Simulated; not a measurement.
Zr15TaO32 (charge +1): single-point calculation (part 1 of 3)

System: Zr15TaO32 (defect cell, 48 atoms in the cell, total charge +1).
Method: DFT PBE, scalar-relativistic, plane waves, PAW, spin-polarised.

The structure derives from an entry of the Crystallography Open Database. Figures and captions count atoms from 1; the log counts them from 0 in places.

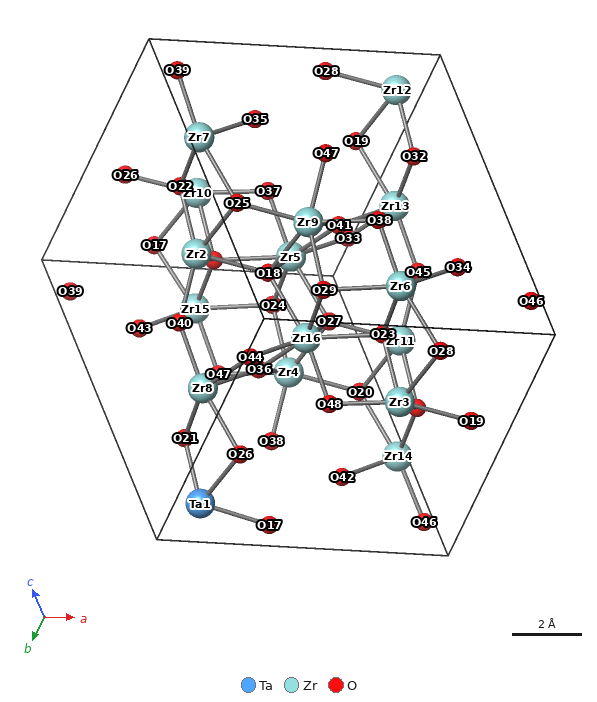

Fig. 1: The structure (ball-and-stick view of the cell of the calculation, seen at an oblique angle; atoms are numbered from 1 in the order of the input).

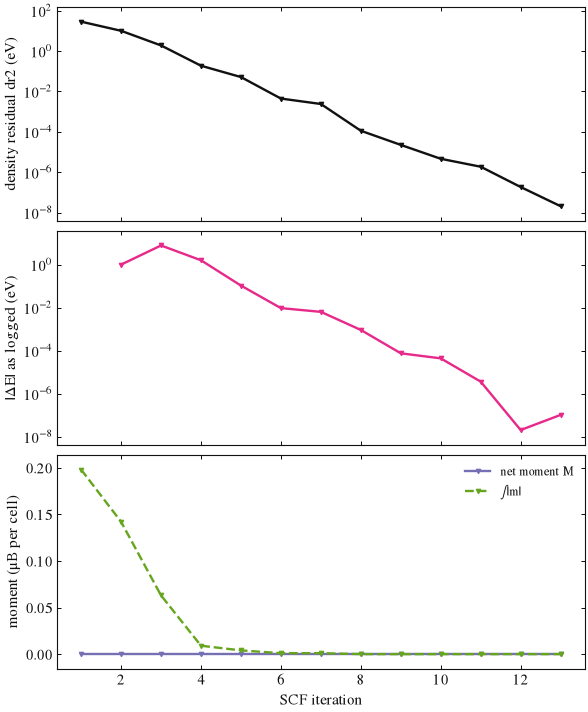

Fig. 2: Convergence of the self-consistent field: density residual dr2, size of the energy change and magnetic moment against the SCF iteration. The residual falls at every step. The net moment stays at 0.0 μB per cell, and ∫|m| falls to zero.

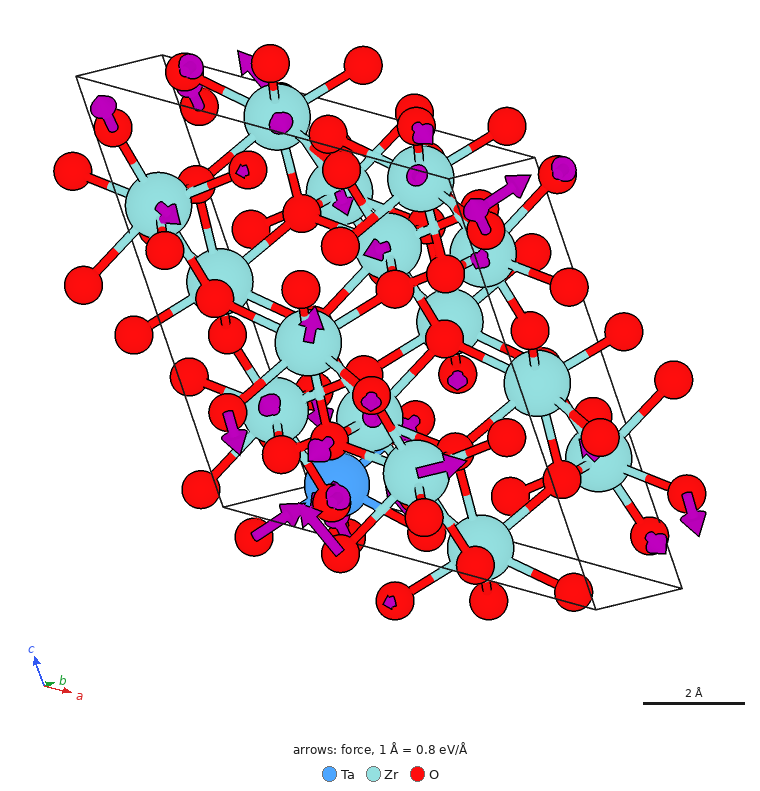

Fig. 3: Forces on the atoms as pink arrows (ball-and-stick view of the cell of the calculation, seen at an oblique angle; bonded neighbours outside the cell are drawn too); the smallest are left out. The largest act on O17 (1.07 eV/Å); O33 (1.05 eV/Å); O39 (1.04 eV/Å); Zr6 (0.84 eV/Å), among others. Atoms are counted from 1 in the order of the input and aren't labelled in the picture. The geometry is not a stationary point of this energy.

The input and output of the run follow.

**The input**
```yaml
crystal:
  lattice:
    - [4.300938, -5.2023, 5.255159]
    - [-4.300938, -5.2023, -5.255159]
    - [5.996462, 5.2023, -5.255159]
  atoms:
    - { symbol: Ta, position: [0.117818228, 0.8741930576, 0.0367725108], spin: 0.18 }
    - { symbol: Zr, position: [0.1156094118, 0.3716676282, 0.5322617554] }
    - { symbol: Zr, position: [0.6175412876, 0.3741277081, 0.0336414084] }
    - { symbol: Zr, position: [0.6171879307, 0.8739026579, 0.5339542552] }
    - { symbol: Zr, position: [0.5914189902, 0.5843948183, 0.7175146225] }
    - { symbol: Zr, position: [0.5847103618, 0.0806584628, 0.2139228746] }
    - { symbol: Zr, position: [0.0912442034, 0.0813412242, 0.7176865816] }
    - { symbol: Zr, position: [0.0906281693, 0.5832523814, 0.2172305998] }
    - { symbol: Zr, position: [0.3836706048, 0.126639125, 0.4669130748] }
    - { symbol: Zr, position: [0.3814363328, 0.6252000928, 0.9654455738] }
    - { symbol: Zr, position: [0.8825412846, 0.6253882866, 0.4668972726] }
    - { symbol: Zr, position: [0.8831547601, 0.1253786239, 0.9668146421] }
    - { symbol: Zr, position: [0.9109394528, 0.4157093512, 0.7838568025] }
    - { symbol: Zr, position: [0.9075968025, 0.9159904949, 0.2836620607] }
    - { symbol: Zr, position: [0.4097873346, 0.9161032835, 0.7835610663] }
    - { symbol: Zr, position: [0.4093660975, 0.4158521298, 0.2832165477] }
    - { symbol: O, position: [0.3336932353, 0.8807014631, 0.9775878232], spin: 0.2 }
    - { symbol: O, position: [0.3467555415, 0.3819867975, 0.4857692958] }
    - { symbol: O, position: [0.8462408015, 0.3823313967, 0.9853221752] }
    - { symbol: O, position: [0.8439006343, 0.8815018716, 0.4836577283] }
    - { symbol: O, position: [0.1481133681, 0.8612196712, 0.2619169556], spin: 0.2 }
    - { symbol: O, position: [0.1475007606, 0.3601793925, 0.7660146344] }
    - { symbol: O, position: [0.6440150247, 0.3586652177, 0.2641263364] }
    - { symbol: O, position: [0.6495409641, 0.8608950271, 0.7671321655] }
    - { symbol: O, position: [0.1539261444, 0.1166471737, 0.5150412006] }
    - { symbol: O, position: [0.1536169885, 0.6226145954, 0.0156726956] }
    - { symbol: O, position: [0.6547679259, 0.6175767617, 0.5158678215] }
    - { symbol: O, position: [0.655683554, 0.1176569709, 0.0156855785] }
    - { symbol: O, position: [0.3446641555, 0.1347501951, 0.2291323543], spin: 0.2 }
    - { symbol: O, position: [0.3533553459, 0.6388246437, 0.7342702954] }
    - { symbol: O, position: [0.8543194729, 0.6402063228, 0.235984467] }
    - { symbol: O, position: [0.8563622278, 0.1383473251, 0.7383880372] }
    - { symbol: O, position: [0.8764407971, 0.6682899882, 0.8681563238], spin: 0.2 }
    - { symbol: O, position: [0.8658836011, 0.159734344, 0.3597484564] }
    - { symbol: O, position: [0.3695524691, 0.1622810203, 0.8627030425] }
    - { symbol: O, position: [0.367835316, 0.6608602424, 0.3624830096] }
    - { symbol: O, position: [0.5514222465, 0.5074138938, 0.8889731824] }
    - { symbol: O, position: [0.5503576612, 0.0076693271, 0.3899459797] }
    - { symbol: O, position: [0.0568715994, 0.003485551, 0.8936859201], spin: 0.2 }
    - { symbol: O, position: [0.0477271433, 0.5033848545, 0.3864160961] }
    - { symbol: O, position: [0.6348715377, 0.341378492, 0.6402402642] }
    - { symbol: O, position: [0.6293016494, 0.8395202675, 0.1337362858] }
    - { symbol: O, position: [0.131885497, 0.8384101345, 0.6351485889] }
    - { symbol: O, position: [0.1319459122, 0.3385614636, 0.1366767874] }
    - { symbol: O, position: [0.9510336496, 0.4932348352, 0.6119046309] }
    - { symbol: O, position: [0.9592161532, 0.9926922761, 0.1127484288], spin: 0.2 }
    - { symbol: O, position: [0.4517994229, 0.9946697008, 0.6129711213] }
    - { symbol: O, position: [0.4512953831, 0.4958947139, 0.1125115098] }
magnetization:
  spin_polarized: true
total_charge: 1
basis:
  ecutwfc: 420
  fft_grid_basis: typed
kpoints:
  mp_grid: { grid: [2, 2, 2] }
hamiltonian:
  xc: pbe
  pseudopotentials: { kind: paw }
scf:
  occupations: { method: gaussian, width: 0.05 }
output:
  forces: true
  stress: false
  eigenvalues: true
  bader: true
  write_density: true
  volumetric_format: npy
  populations: true
```

Launched with:
```bash
dft run input.yaml --threads 4 --pin off --max-ram 10240MiB --backend cpu --events-out ev --progress --plain --runs-dir out
```

**What the program printed**
```
Engine: dft, aarch64-unknown-linux-gnu
Pseudopotentials: kind: paw
Pseudopotential: Ta, paw, valence charge 13, recommended cutoff 420 eV (normal), Ta.paw
Pseudopotential: Zr, paw, valence charge 12, recommended cutoff 420 eV (normal), Zr.paw
Pseudopotential: O, paw, valence charge 6, recommended cutoff 420 eV (normal), O.paw
Functional definition: PBE
  parameter kappa = 0.804
  parameter beta = 0.06672455060314922
  exchange = pbe_x(kappa = kappa, mu = beta*pi^2/3)
  correlation = pbe_c(beta = beta)
Crystal: 48 atoms, lattice volume = 563.039 Å³
Basis set: ecut = 420 eV, 11017 PW (Γ), exchange–correlation on 120×120×128 points (8 copies of the dense FFT grid, shifted against one another)
Bands: 241, of which v1, the nominal top of the filled ones, is band 192 counted from 1 (191 counted from 0)
Symmetry: 1 space group operations
Space group: P1 (ITA 1), of the structure as read, at distance tolerance 8.3e-5 Å
Magnetic group: BNS 1.1 (UNI 1), of the structure as read, at distance tolerance 8.3e-5 Å
k-points: 8
Non-local potential: Ta, projectors of the file, l = 0: 3, l = 1: 2, l = 2: 2, l = 3: 1
Non-local potential: Zr, projectors of the file, l = 0: 3, l = 1: 2, l = 2: 2, l = 3: 2
Non-local potential: O, projectors of the file, l = 0: 2, l = 1: 2, l = 2: 1
PAW form: soft (Blöchl's): semilocal exchange-correlation on the pseudo side does not see the compensation charge
PAW one-centre angular grid: Ta, 590 points (default); XC on 64 Gauss nodes
PAW one-centre angular grid: Zr, 590 points (default); XC on 64 Gauss nodes
PAW one-centre angular grid: O, 110 points (default); XC on 64 Gauss nodes
Initial density: superposition of atomic densities (chi_scale 0.1, normalization cell, long waves kept (reshape's long-wave potential 0.04 eV rms))
Starting moments: Σ|m| = 1.38 μB on 7 of 48 sites
Initial wavefunctions: pseudopotential atomic-orbital guess
Functional: x = pbe(κ = 0.804, μ = 0.2195149727645171), c = pbe(β = 0.06672455060314922)
SCF iter   1: F=—  HF=-90935.356372 eV  |F-HF|=—  |Δ(HF+E_count)|=         —  Δρ=3.26e-2 (↑3.26e-2 ↓3.03e-2)  dr2=2.83e1  dr2_m=1.72e-1  M=0.000 μB ∫|m|=0.198 μB  β_m=0.30  ethr=3.10e-3  ⟨swp⟩=4.8  Hψ=14398  notcnv=0  defer=152
Mixer restart at iter 1: flushing history
preconditioner: auto → Resta (q_TF=auto, 2.560 Å⁻¹)  ε∞=4.1  [insulator: Δε(μ)=1.912 eV  Ē_g=16.486 eV  σ=0.050 eV  W_gap=1.00  n_scr=160 (ndim 8)  ℏωp=29.1 eV  f_vac=0.000  D(μ)=0.00/eV (n_scr^D=0)  ε∞_Penn≈4.1]
spin=Collinear: Resta preconditioning applied to the charge; magnetization (m = ρ↑ − ρ↓) channel mixes plain (no charge-response kernel on spin).
SCF iter   2: F=—  HF=-90934.366996 eV  |F-HF|=—  |Δ(HF+E_count)|=   9.89e-1  Δρ=2.10e-2 (↑2.04e-2 ↓2.10e-2)  dr2=9.99e0  dr2_m=9.32e-2  M=0.000 μB ∫|m|=0.142 μB  β_m=0.48  ethr=3.10e-3  ⟨swp⟩=3.0  Hψ=6314  notcnv=0  defer=666
SCF iter   3: F=—  HF=-90942.056770 eV  |F-HF|=—  |Δ(HF+E_count)|=    7.69e0  Δρ=9.39e-3 (↑8.79e-3 ↓9.39e-3)  dr2=1.88e0  dr2_m=1.25e-2  M=0.000 μB ∫|m|=0.063 μB  β_m=0.63  ethr=2.60e-3  ⟨swp⟩=2.0  Hψ=5510  notcnv=0  defer=666
SCF iter   4: F=—  HF=-90943.636847 eV  |F-HF|=—  |Δ(HF+E_count)|=    1.58e0  Δρ=3.73e-3 (↑3.73e-3 ↓3.66e-3)  dr2=1.86e-1  dr2_m=5.73e-5  M=0.000 μB ∫|m|=0.009 μB  β_m=0.70  ethr=4.90e-4  ⟨swp⟩=2.8  Hψ=6628  notcnv=0  defer=684
SCF iter   5: F=—  HF=-90943.741727 eV  |F-HF|=—  |Δ(HF+E_count)|=   1.05e-1  Δρ=1.40e-3 (↑1.40e-3 ↓1.39e-3)  dr2=5.11e-2  dr2_m=7.99e-6  M=0.000 μB ∫|m|=0.004 μB  β_m=0.69  ethr=4.83e-5  ⟨swp⟩=2.0  Hψ=6004  notcnv=0  defer=684
SCF iter   6: F=—  HF=-90943.751133 eV  |F-HF|=—  |Δ(HF+E_count)|=   9.41e-3  Δρ=4.80e-4 (↑4.72e-4 ↓4.80e-4)  dr2=4.40e-3  dr2_m=6.57e-6  M=0.000 μB ∫|m|=0.001 μB  β_m=0.79  ethr=1.33e-5  ⟨swp⟩=2.0  Hψ=5691  notcnv=0  defer=684
SCF iter   7: F=—  HF=-90943.757431 eV  |F-HF|=—  |Δ(HF+E_count)|=   6.30e-3  Δρ=3.40e-4 (↑3.31e-4 ↓3.40e-4)  dr2=2.37e-3  dr2_m=9.40e-7  M=0.000 μB ∫|m|=0.001 μB  β_m=0.73  ethr=1.15e-6  ⟨swp⟩=2.0  Hψ=5904  notcnv=0  defer=684
SCF iter   8: F=—  HF=-90943.758341 eV  |F-HF|=—  |Δ(HF+E_count)|=   9.10e-4  Δρ=6.73e-5 (↑6.73e-5 ↓6.65e-5)  dr2=1.12e-4  dr2_m=2.89e-8  M=0.000 μB ∫|m|=0.000 μB  β_m=0.80  ethr=6.16e-7  ⟨swp⟩=2.0  Hψ=5904  notcnv=0  defer=684
SCF iter   9: F=—  HF=-90943.758415 eV  |F-HF|=—  |Δ(HF+E_count)|=   7.46e-5  Δρ=3.66e-5 (↑3.66e-5 ↓3.61e-5)  dr2=2.23e-5  dr2_m=2.36e-9  M=0.000 μB ∫|m|=0.000 μB  β_m=0.80  ethr=2.91e-8  ⟨swp⟩=2.0  Hψ=5904  notcnv=0  defer=684
SCF iter  10: F=—  HF=-90943.758459 eV  |F-HF|=—  |Δ(HF+E_count)|=   4.34e-5  Δρ=1.56e-5 (↑1.56e-5 ↓1.52e-5)  dr2=4.58e-6  dr2_m=8.40e-10  M=0.000 μB ∫|m|=0.000 μB  β_m=0.83  ethr=5.80e-9  ⟨swp⟩=2.0  Hψ=6640  notcnv=0  defer=684
SCF iter  11: F=—  HF=-90943.758462 eV  |F-HF|=—  |Δ(HF+E_count)|=   3.59e-6  Δρ=1.04e-5 (↑1.02e-5 ↓1.04e-5)  dr2=1.85e-6  dr2_m=2.91e-10  M=0.000 μB ∫|m|=0.000 μB  β_m=0.72  ethr=1.19e-9  ⟨swp⟩=2.0  Hψ=6651  notcnv=0  defer=684
SCF iter  12: F=—  HF=-90943.758462 eV  |F-HF|=—  |Δ(HF+E_count)|=   2.02e-8  Δρ=2.87e-6 (↑2.87e-6 ↓2.86e-6)  dr2=1.83e-7  dr2_m=1.39e-10  M=0.000 μB ∫|m|=0.000 μB  β_m=0.74  ethr=4.83e-10  ⟨swp⟩=2.0  Hψ=5904  notcnv=0  defer=684
SCF iter  13: F=-90943.758463 eV  HF=-90943.758463 eV  |F-HF|=5.09e-9  |Δ(HF+E_count)|=   1.02e-7  Δρ=8.90e-7 (↑8.90e-7 ↓8.90e-7)  dr2=2.05e-8  dr2_m=1.87e-12  M=0.000 μB ∫|m|=0.000 μB  ethr=2.60e-11  ⟨swp⟩=10.9  Hψ=17229  notcnv=0
SCF 1 converged in 13 iterations: F = -90943.758463 eV  dr2 = 2.05e-8
  greatest PAW one-centre occupation: 0.999 electrons in one spin orbital (limit 2), on the Ta atom at site 0 (counted from 0), in its partial waves of l = 0
WARN: the starting moments were not kept: the SCF closed with an absolute magnetisation of 2.2e-6 μB, where they sum to 1.38 μB in size (7 sites). That is at most 0.1 of that sum. Measured as dr2_m measures the in/out step, that magnetisation stands 3.8e-13 eV from none, at or under the dr2_threshold of 1.0e-7 eV: it is no larger than a step whose dr2_m would equal this threshold. The system may hold no moment; this SCF shows only that its start led to no more than that. To try another start: raise the starting moments (crystal.atoms[].spin, magnetization.per_species, magnetization.initial_magnetization, or on a non-collinear deck that types none of these the spinor_matrix: blocks that start its atoms; where the total moment is fixed, keep their sum and leave initial_magnetization as it is; typed ones take the place of any that the run laid by itself, positive ones on a crystal's lanthanoids without a Hubbard term where scf.initial_density.shell_occupations: [] is typed) or, if the notice of its spin-set hold's release reads "site moments contracting" or "site moments show no strong build", lengthen the hold (scf.mixing.spin_hold: { on: { confirm: 4 } }). Each may lead to a state that holds a moment. A second SCF, from the converged charge density, with the starting moments and any scf.initial_density.shell_occupations laid on it anew, would have followed, and was not run: the deck does not ask for one (magnetization.retry_lost_moments is false, the default). To let it run, set magnetization.retry_lost_moments: true and run the deck again, where that key's refused combinations let it; where memory then withholds it, that run's warning says so.
SCF converged after 13 iterations
Magnetization: 0.0000 μB (192.0000 up, 192.0000 down)
Absolute magnetization: 0.0000 μB (∫|ρ↑−ρ↓|, with the PAW one-centre terms)
Spin contamination: 0.0000 ħ² per cell (⟨S²⟩ above its minimum at these occupations)
Per-site moments (μB) at R_I (Å): [(9.468406655327207e-8, 0.8193403709129485), (-4.487651650756799e-11, 0.8450474306725863), (9.660047483655912e-10, 0.8407417881223433), (5.49313384019107e-10, 0.8451613059990336), (8.812358694397188e-9, 0.8413856647898293), (1.4360421090391089e-8, 0.8440548181748447), (1.1136564557598127e-8, 0.8524771463266416), (5.09854865967677e-9, 0.8420212928272118), (1.2637649398499942e-8, 0.8519318919832105), (3.659743474944056e-9, 0.8422912791877467), (-1.336910653084372e-9, 0.8432910365823448), (1.64183916655201e-8, 0.8433625500646562), (6.0866789984396714e-9, 0.8443863260875549), (1.582244740325791e-8, 0.8547607270488807), (5.3366095891009555e-9, 0.8436978257875993), (7.569763723479985e-9, 0.8467892631508722), (-1.4285556469473142e-7, 0.8687024360724165), (-3.94851910613224e-9, 0.8912116030724615), (-5.903301655287972e-9, 0.8876968902864584), (-5.3278927246212836e-9, 0.8854170340222345), (-1.1243725341596349e-7, 0.8694097632045644), (-4.097183936224298e-9, 0.8940906691141026), (-4.3045549184763395e-9, 0.8882590004257489), (-3.2877644699099015e-9, 0.8840981591677799), (-9.186439045174689e-9, 0.8900353899794144), (4.440099589846141e-8, 0.8916604613333686), (-2.038568597992374e-9, 0.8860973716349398), (-8.37903300168003e-9, 0.8848860106516397), (-1.4182761404939184e-7, 0.8934569550111395), (-2.48207020578905e-9, 0.8878541974917722), (-2.9539765458550032e-9, 0.8855991565625234), (-7.399541006586619e-9, 0.8850374795445356), (-1.763534107352847e-7, 0.8193403709129485), (-1.3131901750250865e-9, 0.8450474306725863), (-5.756585534210905e-9, 0.8407417881223433), (-9.310488821535055e-10, 0.8451613059990336), (-8.235295337099733e-9, 0.8413856647898293), (-7.069028763659891e-9, 0.8440548181748447), (-1.5663421994162728e-7, 0.8333084454433549), (-5.665347995112969e-9, 0.8420212928272118), (-1.1985735336334013e-8, 0.8493327688629253), (-8.733320643838214e-9, 0.8422912791877467), (-3.7888918936730494e-10, 0.8432910365823448), (-6.663719844803155e-9, 0.8433625500646562), (4.174398235555229e-9, 0.8443863260875549), (-1.3807001600333437e-7, 0.8547607270488807), (-2.0848645572052866e-9, 0.8436978257875993), (-3.845941584288341e-9, 0.8467892631508722)]
Free energy (F): -90943.758463 eV
Harris-Foulkes:  -90943.758463 eV  (|F-HF|=5.09e-9)
Internal energy: -90943.758463 eV  (E = F + TS)
E sigma→0 (E₀):  -90943.758463 eV
Fermi energy:    12.155511 eV
--- Per-component energies (eV) ---
  E_band       = -1545.805022
  E_kinetic    = 11003.523177
  E_local      = -20400.519255  (includes V_loc(G=0)·N_el)
  E_nonlocal   = 2677.005531
  E_hartree    = 6860.769264
  E_xc         = -5030.934135
  E_vxc        = -6115.164273  (∫ρ·V_xc dr)
  E_paw        = -57744.172327  (= ΣΔE_a)
  E_vpaw       = -2432.270729  (= ΣTr[D̂ρ^β])
  E_aug_tail   = 0.079700  (compensation charges beyond the density's cutoff)
  E_ewald      = -28309.510417
  E_smearing   = -0.000000  (= −TS)
  E_closure    = 0.000000  (closes the sum)
  E_deformation_potential = 20.245380  (in the stress; not in F)
  Σ components = -90943.758463   (vs F -90943.758463, Δ=0.00e0)
```

The run behind this (48 atoms in its input) needed 5.5 min on 4 threads of Arm Neoverse N1, with a peak memory of 3.7 GiB. The host was shared with other jobs. The program was a development build.
